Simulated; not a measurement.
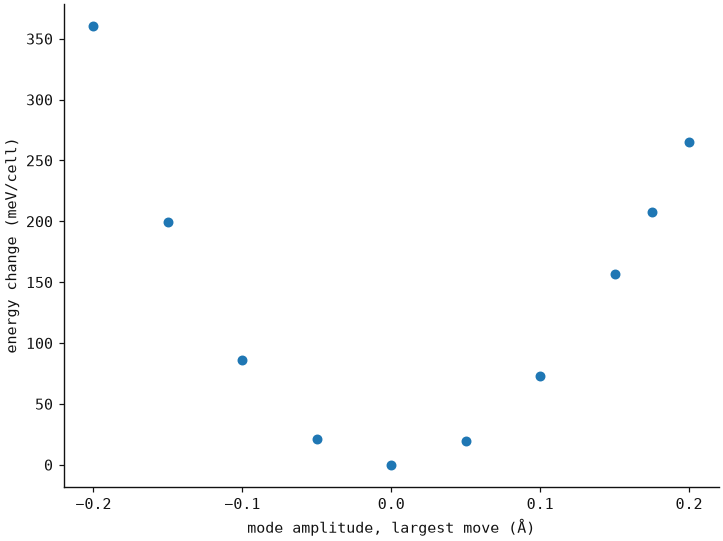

The figure shows the energy change against mode amplitude.

Calculation: a normal mode of the cell frozen into a crystal at growing amplitude, by plane-wave density functional theory with PAW datasets, free energies less that of the undisturbed cell; scalar-relativistic. Level: PBEsol, no spin polarisation.

Q: For which of these solids was it computed?
A. Ga₂AsP, R3m (No. 160), 21.5 Å³/atom
B. Hf₂S, P6_3/mmc (No. 194), 18.9 Å³/atom
C. Ag, Im-3m (No. 229), 18.2 Å³/atom

A: B, Hf₂S: energy change from 0.0 meV/cell to 360.2 meV/cell. The others give: Ga₂AsP, energy change from 0.0 meV/cell to 762.0 meV/cell; Ag, energy change from −6.7 meV/cell to 32.9 meV/cell.

For Ag, limits of the calculation: reference crystal is not relaxed.

For Ga₂AsP, limits of the calculation: reference crystal is not relaxed.

Cost: 28 of the runs behind this (PBEsol single point; inputs of 2 to 6 atoms) took 5.4 s to 1.8 min of wall time each (median 43 s), on 1 to 2 threads of various Arm Neoverse and Intel Xeon processors. The hosts were shared with other jobs. The program was a development build.
